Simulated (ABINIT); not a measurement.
## AlPt: geometry relaxation (part 1 of 2)

- system: AlPt (Pm-3m, 2 atoms in the cell)
- method: Kohn-Sham DFT of a periodic cell, PBEsol, unnamed-code PAW PBE default generated set, frozen core, no spin polarisation (ABINIT 10.8.3)

The structure derives from a Materials Project entry.

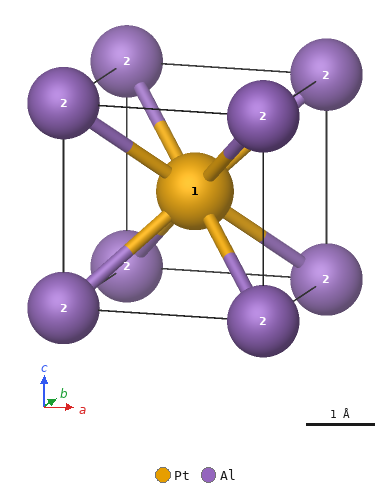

*The input geometry (ball-and-stick view of the cell of the calculation, seen slightly off an axis; atoms are numbered from 1 in the order of the input). An atom can appear more than once, as a periodic image.*

Near neighbours in the periodic cell (some may lie outside the picture): Pt has 8 Al at 2.68 Å; Al has 8 Pt at 2.68 Å.

Key numbers:

- outcome: converged
- space group (tolerance 0.01 Å): Pm-3m (221)
- electrons treated: 21
- free energy: −3361.5827 eV
- Fermi energy: 9.907 eV
- gap on the k-point mesh: none (metallic)
- pressure: 0.00 GPa
- final volume: 28.65 Å³
- largest force (length of the vector) at the end: under 0.001 eV/Å
- final cell: a = 3.060 Å, b = 3.060 Å, c = 3.060 Å, α = 90.00°, β = 90.00°, γ = 90.00°
- hardware: 1 thread of Intel Xeon (Granite Rapids), 128 GiB of memory available, shared host

Notes:

Spin–orbit coupling is left out, which matters for Pt.

Input file:
```
# Pseudopotentials
pp_dirpath "./"
pseudos "Pt.GGA_PBE-dft.xml, Al.GGA_PBE-dft.xml"

# Structure
acell 3.091546 3.091546 3.091546 Angstrom
rprim
     1.0000000000     0.0000000000     0.0000000000
     0.0000000000     1.0000000000     0.0000000000
     0.0000000000     0.0000000000     1.0000000000
ntypat 2
znucl 78 13
natom 2
typat 1 2
chkprim 0
chksymtnons 0
tolsym 1.0e-6
xred
            1/2            1/2            1/2
            0.0            0.0            0.0

# Plane-wave basis
ecut 15.4
pawecutdg 30.8
pawxcdev 0
pawovlp -1
ecutsm 0.5

# k points
kptopt 1
ngkpt 7 7 7
nshiftk 1
shiftk 0.0 0.0 0.0

# Exchange and correlation
ixc -116133

# Bands and occupations
nband 15
occopt 3
tsmear 0.05 eV

# SCF cycle
nstep 80
tolvrs 1.0e-10

# Output
iomode 3
prteig 0
prtebands 0
prtwf 0
prtden 0

# Relaxation
ionmov 2
optcell 2
ntime 50
tolmxf 2.0e-5
dilatmx 1.08
```

Launched with:
```bash
abinit run.abi > log 2>&1
```

What the program printed:
```
.Version 10.8.3 of ABINIT
 Symmetries : space group Pm -3 m (#221); Bravais cP (primitive cubic)
================================================================================
 Values of the parameters that define the memory need of the present run
     intxc =       0    ionmov =       2      iscf =      17    lmnmax =      26
     lnmax =       8     mgfft =      24  mpssoang =       4    mqgrid =    3001
     natom =       2  nloc_mem =       2    nspden =       1   nspinor =       1
    nsppol =       1      nsym =      48    n1xccc =       1    ntypat =       2
    occopt =       3   xclevel =       2
       mpw =         738          nfft =       13824          nkpt =          20
 PAW method is used; the additional fine FFT grid is defined by:
   mgfftf=        32    nfftf =     32768
================================================================================
================================================================================

--------------------------------------------------------------------------------
------------- Echo of variables that govern the present computation ------------
--------------------------------------------------------------------------------
 -outvars: echo values of preprocessed input variables --------
            acell      5.8421752456E+00  5.8421752456E+00  5.8421752456E+00 Bohr
              amu      1.95080000E+02  2.69815390E+01
          chkprim           0
      chksymtnons           0
          dilatmx      1.08000000E+00
             ecut      1.54000000E+01 Hartree
           ecutsm      5.00000000E-01 Hartree
           ionmov           2
              ixc     -116133
         kptrlatt        7    0    0      0    7    0      0    0    7
          kptrlen      4.08952267E+01
            natom           2
            nband          15
            ngfft          24      24      24
          ngfftdg          32      32      32
             nkpt          20
            nstep          80
             nsym          48
            ntime          50
           ntypat           2
           occopt           3
          optcell           2
        pawecutdg      3.08000000E+01 Hartree
          pawovlp     -1.0000000000E+00
         pawxcdev           0
           prtden           0
        prtebands           0
           prteig           0
            prtwf           0
          spgroup         221
           tolmxf      2.00000000E-05
           tolsym      1.00000000E-06
           tolvrs      1.00000000E-10
           tsmear      1.83746611E-03 Hartree
            typat      1  2
           useylm           1
           xangst      1.5457730000E+00  1.5457730000E+00  1.5457730000E+00
                       0.0000000000E+00  0.0000000000E+00  0.0000000000E+00
            xcart      2.9210876228E+00  2.9210876228E+00  2.9210876228E+00
                       0.0000000000E+00  0.0000000000E+00  0.0000000000E+00
             xred      5.0000000000E-01  5.0000000000E-01  5.0000000000E-01
                       0.0000000000E+00  0.0000000000E+00  0.0000000000E+00
            znucl       78.00000   13.00000

================================================================================

 chkinp: Checking input parameters for consistency.

================================================================================
== DATASET  1 ==================================================================

--- !DatasetInfo
iteration_state: {dtset: 1, }
dimensions: {natom: 2, nkpt: 20, mband: 15, nsppol: 1, nspinor: 1, nspden: 1, mpw: 738, }
cutoff_energies: {ecut:  15.4, pawecutdg:  30.8, }
electrons: {nelect:   2.10000000E+01, charge:   0.00000000E+00, occopt:   3.00000000E+00, tsmear:   1.83746611E-03, }
meta: {optdriver: 0, ionmov: 2, optcell: 2, iscf: 17, paral_kgb: 0, }
...

 Real(R)+Recip(G) space primitive vectors, cartesian coordinates (Bohr,Bohr^-1):
 R(1)=  5.8421752  0.0000000  0.0000000  G(1)=  0.1711691  0.0000000  0.0000000
 R(2)=  0.0000000  5.8421752  0.0000000  G(2)=  0.0000000  0.1711691  0.0000000
 R(3)=  0.0000000  0.0000000  5.8421752  G(3)=  0.0000000  0.0000000  0.1711691
 Unit cell volume ucvol=  1.9939935E+02 bohr^3
 Angles (23,13,12)=  9.00000000E+01  9.00000000E+01  9.00000000E+01 degrees

 Coarse grid specifications (used for wave-functions):

 getcut: wavevector=  0.0000  0.0000  0.0000  ngfft=  24  24  24
         ecut(hartree)=     17.963   => boxcut(ratio)=   2.15322

 Fine grid specifications (used for densities):

 getcut: wavevector=  0.0000  0.0000  0.0000  ngfft=  32  32  32
         ecut(hartree)=     35.925   => boxcut(ratio)=   2.03007

--- Pseudopotential description ------------------------------------------------
- pspini: atom type   1  psp file is ./Pt.GGA_PBE-dft.xml
 Pseudopotential format is: paw10
 basis_size (lnmax)=  8 (lmn_size= 26), orbitals=   0   0   0   1   1   2   2   3
 Spheres core radius: rc_sph= 2.63805767
 Shapefunction is NUMERIC type: directly read from atomic data file
 Radius for shape functions =  2.63805767
 Compensation charge density is not taken into account in XC energy/potential

- pspini: atom type   2  psp file is ./Al.GGA_PBE-dft.xml
 Pseudopotential format is: paw10
 basis_size (lnmax)=  5 (lmn_size= 13), orbitals=   0   0   1   1   2
 Spheres core radius: rc_sph= 2.63805767
 Shapefunction is NUMERIC type: directly read from atomic data file
 Radius for shape functions =  2.63805767
 Compensation charge density is not taken into account in XC energy/potential

   1.15874778E+03                                ecore*ucvol(ha*bohr**3)
--------------------------------------------------------------------------------

================================================================================

=== [ionmov= 2] Broyden-Fletcher-Goldfarb-Shanno method (forces)
================================================================================

--- Iteration: ( 1/50) Internal Cycle: (1/1)
--------------------------------------------------------------------------------

---SELF-CONSISTENT-FIELD CONVERGENCE--------------------------------------------

--- !BeginCycle
iteration_state: {dtset: 1, itime: 1, icycle: 1, }
solver: {iscf: 17, nstep: 80, nline: 4, wfoptalg: 10, }
tolerances: {tolvrs: 1.00E-10, }
...

     iter   Etot(hartree)      deltaE(h)  residm     nres2
 ETOT  1  -122.84882563391    -1.228E+02 3.883E+00 1.184E+01
 ETOT  2  -123.58644234107    -7.376E-01 6.591E-02 1.166E+01
 ETOT  3  -123.53906163454     4.738E-02 1.852E-02 1.222E+00
 ETOT  4  -123.53758521514     1.476E-03 5.565E-03 6.540E-01
 ETOT  5  -123.53532302389     2.262E-03 2.457E-03 3.129E-02
 ETOT  6  -123.53527914440     4.388E-05 1.293E-03 4.749E-03
 ETOT  7  -123.53526872298     1.042E-05 4.010E-04 5.694E-04
 ETOT  8  -123.53526697830     1.745E-06 3.873E-04 1.658E-05
 ETOT  9  -123.53526694718     3.112E-08 1.875E-04 6.579E-07
 ETOT 10  -123.53526694538     1.798E-09 1.685E-04 9.815E-09
 ETOT 11  -123.53526694539    -5.301E-12 7.773E-05 2.577E-09
 ETOT 12  -123.53526694538     1.010E-11 6.791E-05 3.420E-10
 ETOT 13  -123.53526694538     1.947E-12 3.078E-05 3.551E-11

 At SCF step   13       nres2   =  3.55E-11 < tolvrs=  1.00E-10 =>converged.

 Cartesian components of stress tensor (hartree/bohr^3)
  sigma(1 1)=  1.97999073E-04  sigma(3 2)=  0.00000000E+00
  sigma(2 2)=  1.97999073E-04  sigma(3 1)=  0.00000000E+00
  sigma(3 3)=  1.97999073E-04  sigma(2 1)=  0.00000000E+00

--- !ResultsGS
iteration_state: {dtset: 1, itime: 1, icycle: 1, }
comment   : Summary of ground state results
lattice_vectors:
- [  5.8421752,   0.0000000,   0.0000000, ]
- [  0.0000000,   5.8421752,   0.0000000, ]
- [  0.0000000,   0.0000000,   5.8421752, ]
lattice_lengths: [   5.84218,    5.84218,    5.84218, ]
lattice_angles: [ 90.000,  90.000,  90.000, ] # degrees, (23, 13, 12)
lattice_volume:   1.9939935E+02
convergence: {deltae:  1.947E-12, res2:  3.551E-11, residm:  3.078E-05, diffor: null, }
etotal    :  -1.23535267E+02
entropy   :   0.00000000E+00
fermie    :   3.47006105E-01
cartesian_stress_tensor: # hartree/bohr^3
- [  1.97999073E-04,   0.00000000E+00,   0.00000000E+00, ]
- [  0.00000000E+00,   1.97999073E-04,   0.00000000E+00, ]
- [  0.00000000E+00,   0.00000000E+00,   1.97999073E-04, ]
pressure_GPa:  -5.8253E+00
xred      :
- [  5.0000E-01,   5.0000E-01,   5.0000E-01, Pt]
- [  0.0000E+00,   0.0000E+00,   0.0000E+00, Al]
cartesian_forces: # hartree/bohr
- [ -0.00000000E+00,  -0.00000000E+00,  -0.00000000E+00, ]
- [ -0.00000000E+00,  -0.00000000E+00,  -0.00000000E+00, ]
force_length_stats: {min:   0.00000000E+00, max:   0.00000000E+00, mean:   0.00000000E+00, }
...

 Integrated electronic density in atomic spheres:
 ------------------------------------------------
 Atom  Sphere_radius  Integrated_density
    1        2.63806         17.12031047
    2        2.63806          2.31460888

---OUTPUT-----------------------------------------------------------------------

 Cartesian coordinates (xcart) [bohr]
  2.92108762282285E+00  2.92108762282285E+00  2.92108762282285E+00
  0.00000000000000E+00  0.00000000000000E+00  0.00000000000000E+00
 Reduced coordinates (xred)
  5.00000000000000E-01  5.00000000000000E-01  5.00000000000000E-01
  0.00000000000000E+00  0.00000000000000E+00  0.00000000000000E+00
 Cartesian forces (fcart) [Ha/bohr]; max,rms= 0.00000E+00 0.00000E+00 (free atoms)
 -0.00000000000000E+00 -0.00000000000000E+00 -0.00000000000000E+00
 -0.00000000000000E+00 -0.00000000000000E+00 -0.00000000000000E+00
 Gradient of E wrt nuclear positions in reduced coordinates (gred)
  0.00000000000000E+00  0.00000000000000E+00  0.00000000000000E+00
  0.00000000000000E+00  0.00000000000000E+00  0.00000000000000E+00
 Scale of Primitive Cell (acell) [bohr]
  5.84217524564570E+00  5.84217524564570E+00  5.84217524564570E+00
 Real space primitive translations (rprimd) [bohr]
  5.84217524564570E+00  0.00000000000000E+00  0.00000000000000E+00
  0.00000000000000E+00  5.84217524564570E+00  0.00000000000000E+00
  0.00000000000000E+00  0.00000000000000E+00  5.84217524564570E+00
 Unitary Cell Volume (ucvol) [Bohr^3]=  1.99399351083247E+02
 Angles (23,13,12)= [degrees]
  9.00000000000000E+01  9.00000000000000E+01  9.00000000000000E+01
 Lengths [Bohr]
  5.84217524564570E+00  5.84217524564570E+00  5.84217524564570E+00
 Stress tensor in cartesian coordinates (strten) [Ha/bohr^3]
  1.97999072812569E-04  0.00000000000000E+00  0.00000000000000E+00
  0.00000000000000E+00  1.97999072812583E-04  0.00000000000000E+00
  0.00000000000000E+00  0.00000000000000E+00  1.97999072812590E-04
 Total energy (etotal) [Ha]= -1.23535266945378E+02

--- Iteration: ( 2/50) Internal Cycle: (1/1)
--------------------------------------------------------------------------------

---SELF-CONSISTENT-FIELD CONVERGENCE--------------------------------------------

--- !BeginCycle
iteration_state: {dtset: 1, itime: 2, icycle: 1, }
solver: {iscf: 17, nstep: 80, nline: 4, wfoptalg: 10, }
tolerances: {tolvrs: 1.00E-10, }
...

     iter   Etot(hartree)      deltaE(h)  residm     nres2
 ETOT  1  -123.54838309223    -1.235E+02 1.114E-02 2.204E+00
 ETOT  2  -123.54009406181     8.289E-03 5.012E-05 1.049E+00
 ETOT  3  -123.53575803433     4.336E-03 3.511E-04 1.415E-02
 ETOT  4  -123.53577624639    -1.821E-05 2.641E-05 7.202E-04
 ETOT  5  -123.53577377762     2.469E-06 1.042E-05 2.580E-05
 ETOT  6  -123.53577357035     2.073E-07 1.032E-05 5.912E-07
 ETOT  7  -123.53577356677     3.574E-09 1.007E-05 1.858E-08
 ETOT  8  -123.53577356674     3.263E-11 8.882E-06 5.655E-10
 ETOT  9  -123.53577356673     4.746E-12 7.916E-06 1.542E-11

 At SCF step    9       nres2   =  1.54E-11 < tolvrs=  1.00E-10 =>converged.

 Cartesian components of stress tensor (hartree/bohr^3)
  sigma(1 1)=  8.68729662E-05  sigma(3 2)=  0.00000000E+00
  sigma(2 2)=  8.68729662E-05  sigma(3 1)=  0.00000000E+00
  sigma(3 3)=  8.68729662E-05  sigma(2 1)=  0.00000000E+00

--- !ResultsGS
iteration_state: {dtset: 1, itime: 2, icycle: 1, }
comment   : Summary of ground state results
lattice_vectors:
- [  5.8074729,   0.0000000,   0.0000000, ]
- [  0.0000000,   5.8074729,   0.0000000, ]
- [  0.0000000,   0.0000000,   5.8074729, ]
lattice_lengths: [   5.80747,    5.80747,    5.80747, ]
lattice_angles: [ 90.000,  90.000,  90.000, ] # degrees, (23, 13, 12)
lattice_volume:   1.9586714E+02
convergence: {deltae:  4.746E-12, res2:  1.542E-11, residm:  7.916E-06, diffor: null, }
etotal    :  -1.23535774E+02
entropy   :   0.00000000E+00
fermie    :   3.56854846E-01
cartesian_stress_tensor: # hartree/bohr^3
- [  8.68729662E-05,   0.00000000E+00,   0.00000000E+00, ]
- [  0.00000000E+00,   8.68729662E-05,   0.00000000E+00, ]
- [  0.00000000E+00,   0.00000000E+00,   8.68729662E-05, ]
pressure_GPa:  -2.5559E+00
xred      :
- [  5.0000E-01,   5.0000E-01,   5.0000E-01, Pt]
- [  0.0000E+00,   0.0000E+00,   0.0000E+00, Al]
cartesian_forces: # hartree/bohr
- [ -0.00000000E+00,  -0.00000000E+00,  -0.00000000E+00, ]
- [ -0.00000000E+00,  -0.00000000E+00,  -0.00000000E+00, ]
force_length_stats: {min:   0.00000000E+00, max:   0.00000000E+00, mean:   0.00000000E+00, }
...

 Integrated electronic density in atomic spheres:
 ------------------------------------------------
 Atom  Sphere_radius  Integrated_density
    1        2.63806         17.20269015
    2        2.63806          2.41371286

---OUTPUT-----------------------------------------------------------------------
```
